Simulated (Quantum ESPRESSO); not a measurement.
# Band-structure run, with input and output: CaRu₂P₂ (part 2 of 2)

CaRu₂P₂ (I4/mmm, 5 atoms in the cell); Kohn-Sham DFT of a periodic cell, r2SCAN, SG15 PBE 1.2, no spin polarisation (Quantum ESPRESSO 7.5); cutoff 952.4 eV, 4×4×4 k-mesh, fermi-dirac of 0.05 eV. The structure derives from a Materials Project entry.

### The program's output, continued
```
          k = 0.5231 0.5231 0.2132 (  5460 PWs)   bands (ev):

   -60.5943 -60.5943 -29.8803 -29.8794 -29.4840 -29.4840 -29.4091 -29.4091
   -28.1326  -8.2113  -8.2113  -8.1196   2.2901   3.6320   7.8772   7.8772
    10.1294  10.1294  10.2166  11.0821  11.6701  11.7126  11.7126  13.5756
    13.5756  13.6124  13.6169  15.3313  16.2566  16.2566  19.9025  20.0494
    20.2288  20.5829  20.7464  20.7464

          k =-0.2615-0.2615 0.2132 (  5427 PWs)   bands (ev):

   -60.6097 -60.5793 -29.8536 -29.7012 -29.6573 -29.5014 -29.4316 -29.3896
   -28.1350  -8.1892  -8.1833  -8.1286   1.8635   3.1292   8.0735   8.7274
     9.2058   9.7760  10.0255  10.8291  11.4024  12.4784  12.4989  12.9701
    13.4795  14.2980  15.6074  16.3608  16.5762  17.1937  19.3462  19.3474
    19.4417  19.9273  20.4149  20.8130

          k = 0.0000 0.0000 0.2132 (  5421 PWs)   bands (ev):

   -60.6251 -60.5643 -29.8271 -29.8271 -29.5185 -29.5185 -29.4542 -29.3702
   -28.1376  -8.1554  -8.1554  -8.1394   1.2459   2.7610   7.5169   9.0508
     9.0508   9.9573  10.1317  10.8484  10.8484  12.8517  14.0738  14.0812
    14.5037  14.5037  16.0291  16.8998  18.0326  18.0326  18.1364  18.9324
    19.3113  19.6634  20.0715  20.0716

          k =-0.5231 0.2615-0.1066 (  5432 PWs)   bands (ev):

   -60.5944 -60.5944 -29.8210 -29.8203 -29.5407 -29.5406 -29.4102 -29.4095
   -28.1338  -8.2207  -8.1794  -8.1238   2.1535   3.3428   8.0496   8.4479
     9.4268   9.8762  10.1988  11.0921  11.5044  11.7944  12.3032  12.8413
    12.9737  14.1305  14.7681  16.1925  16.3450  16.9954  19.2803  19.6908
    19.9173  20.1726  20.2665  21.1366

          k =-0.2615 0.5231-0.1066 (  5432 PWs)   bands (ev):

   -60.5944 -60.5944 -29.8210 -29.8203 -29.5407 -29.5406 -29.4102 -29.4095
   -28.1338  -8.2207  -8.1794  -8.1238   2.1535   3.3428   8.0496   8.4479
     9.4268   9.8762  10.1988  11.0921  11.5044  11.7944  12.3032  12.8413
    12.9737  14.1305  14.7681  16.1925  16.3450  16.9954  19.2803  19.6908
    19.9173  20.1726  20.2665  21.1366

          k =-1.0462-0.2615-0.1066 (  5417 PWs)   bands (ev):

   -60.6161 -60.5731 -29.7878 -29.7825 -29.5696 -29.5643 -29.4423 -29.3816
   -28.1349  -8.1923  -8.1509  -8.1375   1.8563   2.6171   8.0090   8.9606
     9.2211   9.7927  10.2331  10.5569  10.6791  12.4810  13.1871  13.2674
    13.7105  15.2697  15.9556  17.0290  17.3376  18.2029  18.2712  18.8813
    19.0653  19.3420  19.8883  20.1476

          k =-0.7846 0.0000-0.1066 (  5417 PWs)   bands (ev):

   -60.6161 -60.5731 -29.7878 -29.7825 -29.5696 -29.5643 -29.4423 -29.3816
   -28.1349  -8.1923  -8.1509  -8.1375   1.8563   2.6171   8.0090   8.9606
     9.2211   9.7927  10.2331  10.5569  10.6791  12.4810  13.1871  13.2674
    13.7105  15.2697  15.9556  17.0290  17.3376  18.2029  18.2712  18.8813
    19.0653  19.3420  19.8883  20.1476

          k =-0.2615 0.2615 0.0000 (  5388 PWs)   bands (ev):

   -60.6097 -60.5793 -29.8533 -29.7015 -29.6573 -29.5014 -29.4304 -29.3897
   -28.1363  -8.1916  -8.1823  -8.1250   1.6767   3.4083   7.7564   8.8187
     9.4910   9.5127  10.0347  10.8134  11.8246  12.7731  12.8689  12.9966
    13.4564  13.4683  14.8106  16.0900  16.3827  18.4006  18.9819  19.5403
    19.6057  19.8346  20.0716  20.6232

          k = 0.0000 0.5231 0.0000 (  5418 PWs)   bands (ev):

   -60.5945 -60.5945 -29.6849 -29.6844 -29.6741 -29.6741 -29.4113 -29.4099
   -28.1349  -8.2300  -8.1473  -8.1279   2.0169   3.0894   8.3092   8.9824
     9.3855   9.6038   9.8445  10.7785  11.9182  11.9910  12.0243  12.4512
    12.6444  14.8171  15.5263  15.9534  17.4515  18.1663  18.9030  19.3412
    19.5969  19.7906  20.0353  20.3205

          k =-0.7846-0.2615 0.0000 (  5438 PWs)   bands (ev):

   -60.6097 -60.5793 -29.8538 -29.7009 -29.6573 -29.5014 -29.4329 -29.3894
   -28.1337  -8.1867  -8.1842  -8.1324   2.1727   2.7414   8.4898   8.5348
     9.0739   9.8878  10.0058  10.8907  11.0834  12.2160  12.2858  12.9405
    13.4973  15.4100  15.9623  16.1490  16.7234  17.4177  18.4533  18.9845
    19.5051  19.8455  20.5497  20.9441

          k =-0.5231 0.0000 0.0000 (  5418 PWs)   bands (ev):

   -60.5945 -60.5945 -29.6849 -29.6844 -29.6741 -29.6741 -29.4113 -29.4099
   -28.1349  -8.2300  -8.1473  -8.1279   2.0169   3.0894   8.3092   8.9824
     9.3855   9.6038   9.8445  10.7785  11.9182  11.9910  12.0243  12.4512
    12.6444  14.8171  15.5263  15.9534  17.4515  18.1663  18.9030  19.3412
    19.5969  19.7906  20.0353  20.3205

          k = 0.0000-0.5231-0.2132 (  5438 PWs)   bands (ev):

   -60.5945 -60.5945 -29.6849 -29.6844 -29.6741 -29.6741 -29.4112 -29.4101
   -28.1349  -8.2301  -8.1473  -8.1278   2.0229   3.0772   8.5365   8.7105
     9.3824   9.7084   9.8481  10.6406  11.9039  12.0446  12.1519  12.1636
    13.1080  14.0139  15.8258  16.9712  17.0558  17.9246  18.8061  19.0461
    19.5695  19.7849  19.8805  21.0716

          k = 0.2615-0.2615-0.2132 (  5427 PWs)   bands (ev):

   -60.6097 -60.5793 -29.8536 -29.7012 -29.6573 -29.5014 -29.4316 -29.3896
   -28.1350  -8.1892  -8.1833  -8.1286   1.8635   3.1292   8.0735   8.7274
     9.2058   9.7760  10.0255  10.8291  11.4024  12.4784  12.4989  12.9701
    13.4795  14.2980  15.6074  16.3608  16.5762  17.1937  19.3462  19.3474
    19.4417  19.9273  20.4149  20.8130

          k =-0.5231-1.0462-0.2132 (  5438 PWs)   bands (ev):

   -60.5945 -60.5945 -29.6849 -29.6844 -29.6741 -29.6741 -29.4112 -29.4101
   -28.1349  -8.2301  -8.1473  -8.1278   2.0229   3.0772   8.5365   8.7105
     9.3824   9.7084   9.8481  10.6406  11.9039  12.0446  12.1519  12.1636
    13.1080  14.0139  15.8258  16.9712  17.0558  17.9246  18.8061  19.0461
    19.5695  19.7849  19.8805  21.0716

          k = 0.2615-0.5231-0.1066 (  5432 PWs)   bands (ev):

   -60.5944 -60.5944 -29.8210 -29.8203 -29.5407 -29.5406 -29.4102 -29.4095
   -28.1338  -8.2207  -8.1794  -8.1238   2.1535   3.3428   8.0496   8.4479
     9.4268   9.8762  10.1988  11.0921  11.5044  11.7944  12.3032  12.8413
    12.9737  14.1305  14.7681  16.1925  16.3450  16.9954  19.2803  19.6908
    19.9173  20.1726  20.2665  21.1366

          k = 0.5231-0.2615-0.1066 (  5432 PWs)   bands (ev):

   -60.5944 -60.5944 -29.8210 -29.8203 -29.5407 -29.5406 -29.4102 -29.4095
   -28.1338  -8.2207  -8.1794  -8.1238   2.1535   3.3428   8.0496   8.4479
     9.4268   9.8762  10.1988  11.0921  11.5044  11.7944  12.3032  12.8413
    12.9737  14.1305  14.7681  16.1925  16.3450  16.9954  19.2803  19.6908
    19.9173  20.1727  20.2665  21.1366

          k =-0.2615-1.0462-0.1066 (  5417 PWs)   bands (ev):

   -60.6161 -60.5731 -29.7878 -29.7825 -29.5696 -29.5643 -29.4423 -29.3816
   -28.1349  -8.1923  -8.1509  -8.1375   1.8563   2.6171   8.0090   8.9606
     9.2211   9.7927  10.2331  10.5569  10.6791  12.4810  13.1871  13.2674
    13.7105  15.2697  15.9556  17.0290  17.3376  18.2029  18.2712  18.8813
    19.0653  19.3420  19.8883  20.1477

          k = 0.0000-0.7846-0.1066 (  5417 PWs)   bands (ev):

   -60.6161 -60.5731 -29.7878 -29.7825 -29.5696 -29.5643 -29.4423 -29.3816
   -28.1349  -8.1923  -8.1509  -8.1375   1.8563   2.6171   8.0090   8.9606
     9.2211   9.7927  10.2331  10.5569  10.6791  12.4810  13.1871  13.2674
    13.7105  15.2697  15.9556  17.0290  17.3376  18.2029  18.2712  18.8813
    19.0653  19.3420  19.8883  20.1476

          k =-0.5231-0.5231-0.4264 (  5434 PWs)   bands (ev):

   -60.5943 -60.5943 -29.8804 -29.8794 -29.4840 -29.4840 -29.4092 -29.4089
   -28.1326  -8.2143  -8.2083  -8.1196   2.2899   3.6326   7.7774   7.9965
     9.8748  10.1828  10.4024  11.1750  11.4488  11.6090  11.9856  13.2302
    13.5903  13.6394  13.9307  15.3514  16.0964  16.3627  19.7992  19.8809
    20.2257  20.4964  20.8960  21.0721

          k =-0.2615-0.2615-0.4264 (  5438 PWs)   bands (ev):

   -60.6097 -60.5793 -29.8538 -29.7009 -29.6573 -29.5014 -29.4329 -29.3894
   -28.1337  -8.1867  -8.1842  -8.1324   2.1727   2.7414   8.4898   8.5348
     9.0739   9.8878  10.0058  10.8907  11.0834  12.2160  12.2858  12.9405
    13.4973  15.4100  15.9623  16.1490  16.7234  17.4177  18.4533  18.9845
    19.5051  19.8455  20.5497  20.9441

          k =-1.0462-1.0462-0.4264 (  5420 PWs)   bands (ev):

   -60.6251 -60.5643 -29.8271 -29.8271 -29.5185 -29.5185 -29.4565 -29.3701
   -28.1349  -8.1544  -8.1544  -8.1477   1.9212   1.9976   7.4811   9.1589
     9.1589   9.9733  10.1937  10.5964  10.5964  12.4904  14.0881  14.6230
    14.6230  15.2828  16.0290  16.5873  17.8016  18.6441  18.7310  19.0436
    19.0436  19.6091  19.6091  20.5098

     the Fermi energy is    14.7926 ev

!    total energy              =    -477.83496717 Ry
     estimated scf accuracy    <          8.9E-10 Ry
     smearing contrib. (-TS)   =      -0.00188150 Ry
     internal energy E=F+TS    =    -477.83308567 Ry

     The total energy is F=E-TS. E is the sum of the following terms:
     one-electron contribution =    -199.42030162 Ry
     hartree contribution      =     123.23337771 Ry
     xc contribution           =     -57.27586282 Ry
     ewald contribution        =    -344.37029895 Ry

     convergence has been achieved in  13 iterations

     Forces acting on atoms (cartesian axes, Ry/au):

     atom    1 type  1   force =    -0.00000007    0.00000002   -0.00000069
     atom    2 type  1   force =    -0.00000002   -0.00000001   -0.00000086
     atom    3 type  2   force =     0.00000002    0.00000002    0.00000098
     atom    4 type  3   force =     0.00000008    0.00000009   -0.00037632
     atom    5 type  3   force =    -0.00000002   -0.00000012    0.00037688

     Total force =     0.000533     Total SCF correction =     0.000074
     SCF correction compared to forces is large: reduce conv_thr to get better values

     Computing stress (Cartesian axis) and pressure

          total   stress  (Ry/bohr**3)                   (kbar)     P=       -5.37
  -0.00004989  -0.00000000   0.00000000           -7.34       -0.00        0.00
  -0.00000000  -0.00004989  -0.00000000           -0.00       -7.34       -0.00
   0.00000000  -0.00000000  -0.00000969            0.00       -0.00       -1.43

=------------------------------------------------------------------------------=
   JOB DONE.
=------------------------------------------------------------------------------=
```

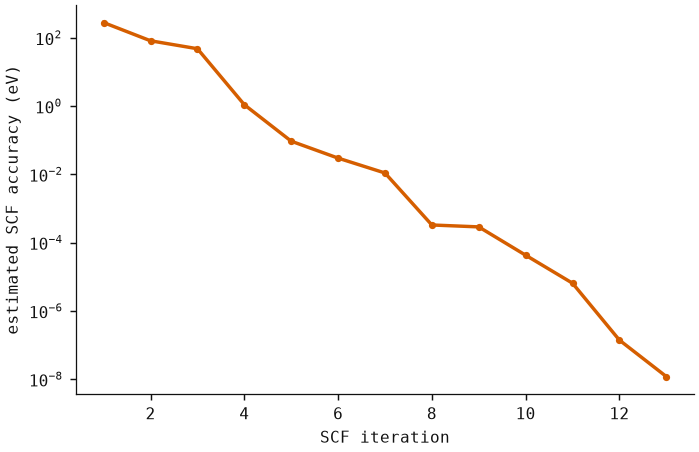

*Convergence of the self-consistent field: estimated SCF accuracy against the iteration.*

The field takes 13 iterations in all.

This output came from the following input.

### The input
```
&CONTROL
  calculation = 'scf'
  prefix = 'pwscf'
  outdir = './tmp'
  pseudo_dir = './pseudo'
  tprnfor = .true.
  tstress = .true.
  disk_io = 'low'
/
&SYSTEM
  ibrav = 0
  celldm(1) = 8
  nat = 5
  ntyp = 3
  ecutwfc = 70
  nbnd = 36
  input_dft = 'r2scan'
  occupations = 'smearing'
  smearing = 'fd'
  degauss = 0.00367493
  nosym = .true.
/
&ELECTRONS
  conv_thr = 1d-08
  electron_maxstep = 120
  mixing_beta = 0.5
/
ATOMIC_SPECIES
Ru   101.0700 Ru_ONCV_PBE-1.2.upf
Ca    40.0780 Ca_ONCV_PBE-1.2.upf
P     30.9738 P_ONCV_PBE-1.2.upf
CELL_PARAMETERS alat
 -0.4779348117966   0.4779348117966   1.1724972385503
  0.4779348117966  -0.4779348117966   1.1724972385503
  0.4779348117966   0.4779348117966  -1.1724972385503
ATOMIC_POSITIONS crystal
Ru     0.2500000000    0.7500000000    0.5000000000
Ru     0.7500000000    0.2500000000    0.5000000000
Ca     0.0000000000    0.0000000000    0.0000000000
P      0.3642886000    0.3642886000    0.0000000000
P      0.6357114000    0.6357114000    0.0000000000
K_POINTS automatic
4 4 4 0 0 0
```

### File bands.in
```
&CONTROL
  calculation = 'bands'
  prefix = 'pwscf'
  outdir = './tmp'
  pseudo_dir = './pseudo'
  disk_io = 'low'
  verbosity = 'high'
/
&SYSTEM
  ibrav = 0
  celldm(1) = 8
  nat = 5
  ntyp = 3
  ecutwfc = 70
  nbnd = 36
  input_dft = 'r2scan'
  occupations = 'smearing'
  smearing = 'fd'
  degauss = 0.00367493
  nosym = .true.
/
&ELECTRONS
  conv_thr = 1d-08
  electron_maxstep = 120
  mixing_beta = 0.5
  diago_full_acc = .true.
  startingwfc = 'random'
/
ATOMIC_SPECIES
Ru   101.0700 Ru_ONCV_PBE-1.2.upf
Ca    40.0780 Ca_ONCV_PBE-1.2.upf
P     30.9738 P_ONCV_PBE-1.2.upf
CELL_PARAMETERS alat
 -0.4779348117966   0.4779348117966   1.1724972385503
  0.4779348117966  -0.4779348117966   1.1724972385503
  0.4779348117966   0.4779348117966  -1.1724972385503
ATOMIC_POSITIONS crystal
Ru     0.2500000000    0.7500000000    0.5000000000
Ru     0.7500000000    0.2500000000    0.5000000000
Ca     0.0000000000    0.0000000000    0.0000000000
P      0.3642886000    0.3642886000    0.0000000000
P      0.6357114000    0.6357114000    0.0000000000
K_POINTS crystal
60
 0.0000000000  0.0000000000  0.0000000000 1
-0.0555555556  0.0555555556  0.0000000000 1
-0.1111111111  0.1111111111  0.0000000000 1
-0.1666666667  0.1666666667  0.0000000000 1
-0.2222222222  0.2222222222  0.0000000000 1
-0.2777777778  0.2777777778  0.0000000000 1
-0.3333333333  0.3333333333  0.0000000000 1
-0.3888888889  0.3888888889  0.0000000000 1
-0.4444444444  0.4444444444  0.0000000000 1
-0.5000000000  0.5000000000  0.0000000000 1
-0.5000000000  0.5000000000 -0.0830775493 1
-0.4583077549  0.4583077549 -0.1247697944 1
-0.4166155099  0.4166155099 -0.1664620394 1
-0.3749232648  0.3749232648 -0.2081542845 1
-0.3332310197  0.3332310197 -0.2498465296 1
-0.2915387747  0.2915387747 -0.2915387747 1
-0.2498903783  0.2498903783 -0.2498903783 1
-0.2082419819  0.2082419819 -0.2082419819 1
-0.1665935855  0.1665935855 -0.1665935855 1
-0.1249451891  0.1249451891 -0.1249451891 1
-0.0832967928  0.0832967928 -0.0832967928 1
-0.0416483964  0.0416483964 -0.0416483964 1
 0.0000000000  0.0000000000  0.0000000000 1
 0.1000000000  0.1000000000 -0.1000000000 1
 0.2000000000  0.2000000000 -0.2000000000 1
 0.3000000000  0.3000000000 -0.3000000000 1
 0.4000000000  0.4000000000 -0.4000000000 1
 0.5000000000  0.5000000000 -0.5000000000 1
 0.4583077549  0.5416922451 -0.5416922451 1
 0.4166155099  0.5833844901 -0.5833844901 1
 0.3749232648  0.6250767352 -0.6250767352 1
 0.3332310197  0.6667689803 -0.6667689803 1
 0.2915387747  0.7084612253 -0.7084612253 1
 0.1943591831  0.6389741502 -0.6389741502 1
 0.0971795916  0.5694870751 -0.5694870751 1
 0.0000000000  0.5000000000 -0.5000000000 1
-0.0357142857  0.5357142857 -0.4642857143 1
-0.0714285714  0.5714285714 -0.4285714286 1
-0.1071428571  0.6071428571 -0.3928571429 1
-0.1428571429  0.6428571429 -0.3571428571 1
-0.1785714286  0.6785714286 -0.3214285714 1
-0.2142857143  0.7142857143 -0.2857142857 1
-0.2500000000  0.7500000000 -0.2500000000 1
-0.1389741502  0.8056408169 -0.3333333333 1
-0.0279483005  0.8612816338 -0.4166666667 1
 0.0830775493  0.9169224507 -0.5000000000 1
 0.1247697944  0.8752302056 -0.5000000000 1
 0.1664620394  0.8335379606 -0.5000000000 1
 0.2081542845  0.7918457155 -0.5000000000 1
 0.2498465296  0.7501534704 -0.5000000000 1
 0.2915387747  0.7084612253 -0.5000000000 1
 0.3332310197  0.6667689803 -0.5000000000 1
 0.3749232648  0.6250767352 -0.5000000000 1
 0.4166155099  0.5833844901 -0.5000000000 1
 0.4583077549  0.5416922451 -0.5000000000 1
 0.5000000000  0.5000000000 -0.5000000000 1
-0.5000000000  0.5000000000  0.0000000000 1
-0.4166666667  0.5833333333 -0.0833333333 1
-0.3333333333  0.6666666667 -0.1666666667 1
-0.2500000000  0.7500000000 -0.2500000000 1
```

Command:
```bash
OMP_NUM_THREADS=1 mpirun -n 4 pw.x -nk 2 -in pw.in > pw.out
OMP_NUM_THREADS=1 mpirun -n 4 pw.x -nk 4 -in bands.in > bands.out
```

### Results in brief

- outcome: converged
- space group (tolerance 0.01 Å): I4/mmm (139)
- electrons treated: 52
- free energy: −6501.2759 eV
- Fermi energy: 14.793 eV
- gap on the k-point mesh: none (metallic)
- pressure: −0.54 GPa
- largest force (length of the vector): 0.010 eV/Å
- hardware: 4 threads of Intel Xeon (Granite Rapids), 128 GiB of memory available, shared host
- wall time: 4.9 min (CPU time 20 min)
- peak memory: 0.52 GiB

### Notes

Further notes kept with the run: potentials made for another functional. Notes on the run: SCF correction compared to forces is large. Points of doubt noted for this run: coarse mesh; potentials made for another functional. The k-point mesh is coarse for a cell of this size, so the results may not be converged.
